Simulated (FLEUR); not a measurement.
# ScF3 (Pm-3m) in FLEUR: a series of runs, part 2 of 2

FLEUR MaX-R8.1 (patched build s14).

## (3) Equation of state, PBE, 15.18 Å³/atom (volume scaled by 0.94)

Changes to inp.xml since step 2:

```diff
@@ -24,3 +24,3 @@
       <xi:include xmlns:xi="http://www.w3.org/2001/XInclude" href="sym.xml"> </xi:include>
-      <bulkLattice scale="1.0">
+      <bulkLattice scale="0.9795861087">
          <bravaisMatrix>
@@ -34,3 +34,3 @@
       <species name="Scandium (Sc)" element="Sc" atomicNumber="21">
-         <mtSphere radius="1.99" gridPoints="659" logIncrement="0.018"/>
+         <mtSphere radius="1.93" gridPoints="659" logIncrement="0.018"/>
          <atomicCutoffs lmax="8" lnonsphr="6"/>
@@ -50,3 +50,3 @@
       <species name="Fluorine (F)" element="F" atomicNumber="9">
-         <mtSphere radius="1.52" gridPoints="503" logIncrement="0.021"/>
+         <mtSphere radius="1.48" gridPoints="503" logIncrement="0.021"/>
          <atomicCutoffs lmax="6" lnonsphr="4"/>
```

Potentials or basis: all-electron, FLAPW.

On the command line:

```bash
$ inpgen -f crystal.txt -profile moderate
$ # inp.xml edited to the form shown
$ fleur
```

Output:

```text
Welcome to FLEUR        (www.flapw.de)
      MaX-Release 8.1          (www.max-centre.eu)

 ========== k-point set info ==========
 Selected k-point list: default-1
 k-point list type: mesh
 7 x 7 x 7
 Number of k points: 20

 ------------Calculation Setup---------------------------
 Number of OMP-threads    :            1
 Number of basis functions:          782
 Approximate size of matrices (H+S) per k-point:         0.009 GB
 --------------------------------------------------------
 Iteration:     1   Distance:      19.35447913 me/bohr^3
 Iteration:     2   Distance:      16.53613585 me/bohr^3
 Iteration:     3   Distance:       5.14201071 me/bohr^3
 Iteration:     4   Distance:       6.19495506 me/bohr^3
 Iteration:     5   Distance:       0.55191200 me/bohr^3
 Iteration:     6   Distance:       0.84591044 me/bohr^3
 Iteration:     7   Distance:       0.10356020 me/bohr^3
 Iteration:     8   Distance:       0.05245651 me/bohr^3
 Iteration:     9   Distance:       0.00766897 me/bohr^3
 Iteration:    10   Distance:       0.00298652 me/bohr^3
 Iteration:    11   Distance:       0.00293852 me/bohr^3
 Iteration:    12   Distance:       0.00020203 me/bohr^3
 Iteration:    13   Distance:       0.00007599 me/bohr^3
 Iteration:    14   Distance:       0.00002149 me/bohr^3
 Iteration:    15   Distance:       0.00000168 me/bohr^3

 ********************************************************************
 Run finished successfully
 Stop message:
   all done
 ********************************************************************
```

out.xml (last iteration):

```text
<iteration numberForCurrentRun="   15" overallNumber="   15">
         <energyParameters units="Htr">
            <atomicEP atomType="1" spin="1" branch="4s" branchLowest="-1.49" branchHighest="4.47" value="-0.1897195047"/>
            <atomicEP atomType="1" spin="1" branch="4p" branchLowest="-0.61" branchHighest="4.97" value="-0.0881083141"/>
            <atomicEP atomType="1" spin="1" branch="3d" branchLowest="-9.99" branchHighest="0.74" value="-0.0158530521"/>
            <atomicEP atomType="1" spin="1" branch="4f" branchLowest="-9.99" branchHighest="4.13" value="0.1773805593"/>
[... 84 lines left out ...]
            </atomTypeDependentContributions>
            <tkbTimesEntropy value="0.0000000000"/>
            <freeEnergy value="-1064.2238370032"/>
            <extrapolationTo0K value="-1064.2238370032"/>
         </totalEnergy>
         <densityConvergence units="me/bohr^3">
            <chargeDensity spin="1" distance="0.0000016821"/>
         </densityConvergence>
      </iteration>
```

Run time: 33 s. Hardware: 1 thread of Intel Xeon 6975P-C (Granite Rapids), shared host; peak memory 0.1 GiB.

What came out:

- Free energy: -28959.0059 eV
- Band gap on the k mesh: 6.70 eV, indirect (least direct gap 7.20 eV)
- Valence electrons inside the program's atomic spheres: Sc 8.26; F 5.95 (radii Sc 1.93, F 1.48 bohr)

Caveat: the plane-wave cutoff is short for the semicore states, so energies scatter by a few meV an atom between volumes and moduli are rough; an odd mesh through Γ misses points on the zone boundary, where band edges often lie.

## (4) Equation of state, PBE, 15.50 Å³/atom (volume scaled by 0.96)

Changes to inp.xml since step 3:

```diff
@@ -24,3 +24,3 @@
       <xi:include xmlns:xi="http://www.w3.org/2001/XInclude" href="sym.xml"> </xi:include>
-      <bulkLattice scale="0.9795861087">
+      <bulkLattice scale="0.9864848297">
          <bravaisMatrix>
```

On the command line:

```bash
$ inpgen -f crystal.txt -profile moderate
$ # inp.xml edited to the form shown
$ fleur
```

It took 34 s on 1 thread of Intel Xeon 6975P-C (Granite Rapids), shared host; peak memory 0.1 GiB.

It converged, with:

```
Free energy                                           : -28959.0813 eV
Band gap on the k mesh                                : 6.59 eV, indirect (least direct gap 7.09 eV)
Valence electrons inside the program's atomic spheres : Sc 8.24; F 5.95 (radii Sc 1.93, F 1.48 bohr)
```

Caveat: the plane-wave cutoff is short for the semicore states, so energies scatter by a few meV an atom between volumes and moduli are rough; an odd mesh through Γ misses points on the zone boundary, where band edges often lie.

## (5) Equation of state, PBE, 16.15 Å³/atom

Changes to inp.xml since step 4:

```diff
@@ -24,3 +24,3 @@
       <xi:include xmlns:xi="http://www.w3.org/2001/XInclude" href="sym.xml"> </xi:include>
-      <bulkLattice scale="0.9864848297">
+      <bulkLattice scale="1.0000000000">
          <bravaisMatrix>
```

On the command line:

```bash
$ inpgen -f crystal.txt -profile moderate
$ # inp.xml edited to the form shown
$ fleur
```

Run time: 38 s. Hardware: 1 thread of Intel Xeon 6975P-C (Granite Rapids), shared host; peak memory 0.1 GiB.

The run converged. Its results:

* Free energy: -28959.1738 eV
* Band gap on the k mesh: 6.37 eV, indirect (least direct gap 6.87 eV)
* Valence electrons inside the program's atomic spheres: Sc 8.21; F 5.93 (radii Sc 1.93, F 1.48 bohr)

Caveat: the plane-wave cutoff is short for the semicore states, so energies scatter by a few meV an atom between volumes and moduli are rough; an odd mesh through Γ misses points on the zone boundary, where band edges often lie.

## (6) Equation of state, PBE, 16.80 Å³/atom (volume scaled by 1.04)

Changes to inp.xml since step 5:

```diff
@@ -24,3 +24,3 @@
       <xi:include xmlns:xi="http://www.w3.org/2001/XInclude" href="sym.xml"> </xi:include>
-      <bulkLattice scale="1.0000000000">
+      <bulkLattice scale="1.0131594038">
          <bravaisMatrix>
```

Potentials or basis: all-electron, FLAPW.

On the command line:

```bash
$ inpgen -f crystal.txt -profile moderate
$ # inp.xml edited to the form shown
$ fleur
```

Run time: 39 s. Hardware: 1 thread of Intel Xeon 6975P-C (Granite Rapids), shared host; peak memory 0.1 GiB.

Results (log left out):

```yaml
Free_energy: -28959.2020 eV
Band_gap_on_the_k_mesh: 6.16 eV, indirect (least direct gap 6.65 eV)
Valence_electrons_inside_the_program's_atomic_spheres: Sc 8.18; F 5.92 (radii Sc 1.93, F 1.48 bohr)
```

Caveat: the plane-wave cutoff is short for the semicore states, so energies scatter by a few meV an atom between volumes and moduli are rough; an odd mesh through Γ misses points on the zone boundary, where band edges often lie.

## (7) Equation of state, PBE, 17.12 Å³/atom (volume scaled by 1.06)

Changes to inp.xml since step 6:

```diff
@@ -24,3 +24,3 @@
       <xi:include xmlns:xi="http://www.w3.org/2001/XInclude" href="sym.xml"> </xi:include>
-      <bulkLattice scale="1.0131594038">
+      <bulkLattice scale="1.0196128224">
          <bravaisMatrix>
```

On the command line:

```bash
$ inpgen -f crystal.txt -profile moderate
$ # inp.xml edited to the form shown
$ fleur
```

It took 43 s on 1 thread of Intel Xeon 6975P-C (Granite Rapids), shared host; peak memory 0.1 GiB.

It converged, with:

| Quantity | Value |
| --- | --- |
| Free energy | -28959.1918 eV |
| Band gap on the k mesh | 6.05 eV, indirect (least direct gap 6.54 eV) |
| Valence electrons inside the program's atomic spheres | Sc 8.16; F 5.92 (radii Sc 1.93, F 1.48 bohr) |

Caveat: the plane-wave cutoff is short for the semicore states, so energies scatter by a few meV an atom between volumes and moduli are rough; an odd mesh through Γ misses points on the zone boundary, where band edges often lie.

## (8) Equation of state, PBE

This step only gathers the single runs of the series.

Results:

```yaml
Equilibrium_volume: "16.75 Å³/atom (rough: see the caveat)"
Bulk_modulus: 96 GPa (rough)
```

Energy against volume, from the lowest point:
| volume (Å³/atom) | energy (meV/atom) |
| --- | --- |
| 15.181 | 49.02 |
| 15.504 | 30.18 |
| 16.150 | 7.04 |
| 16.796 | 0.00 |
| 17.119 | 2.55 |

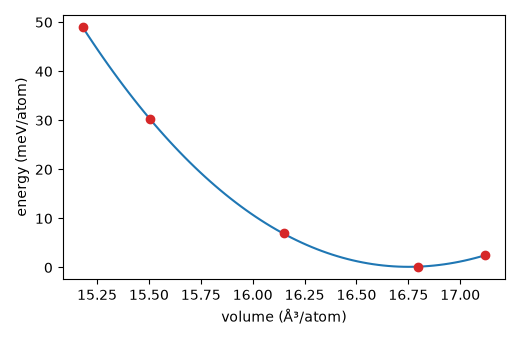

E(V) and its fit.

Caveat: the fit is doubtful: noisy points or a state that changes with volume; small basis for a fit; the plane-wave cutoff is short for the semicore states, so energies scatter by a few meV an atom between volumes and moduli are rough.
